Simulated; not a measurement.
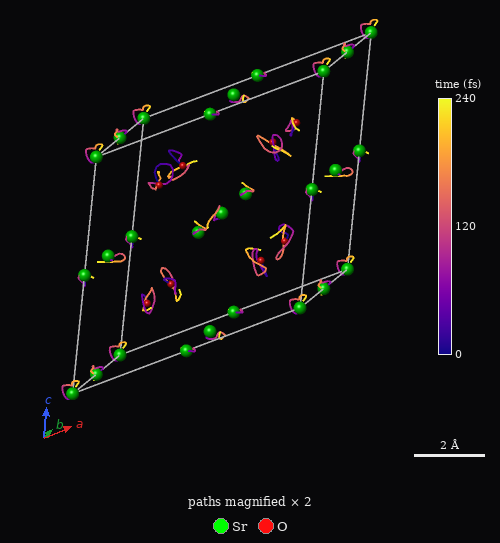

Molecular dynamics of a 16-atom cell of SrO (set up in Fm-3m), 240 fs long. Lines trace each atom's path, coloured by time; spheres stand at the starting positions. The excursions are magnified 2 times. Seen slightly off an axis in the reduced simulation cell.

Method: DFT PBEsol, scalar-relativistic, plane waves, PAW. Set-up: plane-wave cutoff 420 eV; k-point mesh 2 × 2 × 2; Fermi-Dirac smearing 0.0689 eV; volume 1.02 times that of the reference cell; Langevin thermostat (NVT); set temperature 800 K; time step 8 fs; friction 0.02 per fs.

The input:
```yaml
crystal:
  lattice:
    - [5.1736380781, 0.0, -5.1736380781]
    - [0.0, 5.1736380781, -5.1736380781]
    - [5.1736380781, 5.1736380781, 0.0]
  atoms:
    - { symbol: Sr, position: [0.5, 0.5, 0.0] }
    - { symbol: Sr, position: [0.5, 0.5, 0.5] }
    - { symbol: Sr, position: [0.5, 0.0, 0.0] }
    - { symbol: Sr, position: [0.5, 0.0, 0.5] }
    - { symbol: Sr, position: [0.0, 0.5, 0.0] }
    - { symbol: Sr, position: [0.0, 0.5, 0.5] }
    - { symbol: Sr, position: [0.0, 0.0, 0.0] }
    - { symbol: Sr, position: [0.0, 0.0, 0.5] }
    - { symbol: O, position: [0.25, 0.25, 0.75] }
    - { symbol: O, position: [0.25, 0.25, 0.25] }
    - { symbol: O, position: [0.25, 0.75, 0.75] }
    - { symbol: O, position: [0.25, 0.75, 0.25] }
    - { symbol: O, position: [0.75, 0.25, 0.75] }
    - { symbol: O, position: [0.75, 0.25, 0.25] }
    - { symbol: O, position: [0.75, 0.75, 0.75] }
    - { symbol: O, position: [0.75, 0.75, 0.25] }
basis:
  ecutwfc: 420
kpoints:
  mp_grid: { grid: [2, 2, 2], shift: [0.5, 0.5, 0.5] }
hamiltonian:
  xc: pbesol
scf:
  occupations: { method: fermi_dirac, width: 0.0689 }
  lower_state_search: "off"
  convergence: { dr2_threshold: 1.0e-07 }
output:
  forces: true
  stress: true
md:
  timestep: 8.0
  n_steps: 30
  ensemble: nvt_langevin
  temperature: 800.0
  initial_velocities: maxwell_boltzmann
  seed: 49460
  friction: 0.02
```

Launched with:
```bash
dft run input.yaml --threads 4 --pin off --max-ram 5120MiB --backend cpu --events-out ev --progress --plain --runs-dir out
```

Q: How do the atoms move?

A: In the second half of the run the atoms are, in the root-mean-square, this far from where they began (common drift taken out): O 0.20 Å, Sr 0.16 Å. That is small against the typical shortest distance between atoms in the first frame, about 2.6 Å: the atoms vibrate about their sites and the arrangement holds. Over the second half the temperature averages 757 K (spread ±99 K). The potential energy in the second half lies on average 77.1 meV per atom above the first frame. The mean pressure there is −0.2 GPa. The time step of 8 fs is long for the fastest vibrations here (lightest element oxygen).

Time and hardware: the PBEsol dynamics run behind this (16 atoms in its input) took 67 s of wall time on 4 threads of Arm Neoverse V2. The host was shared with other jobs. The program was a development build.
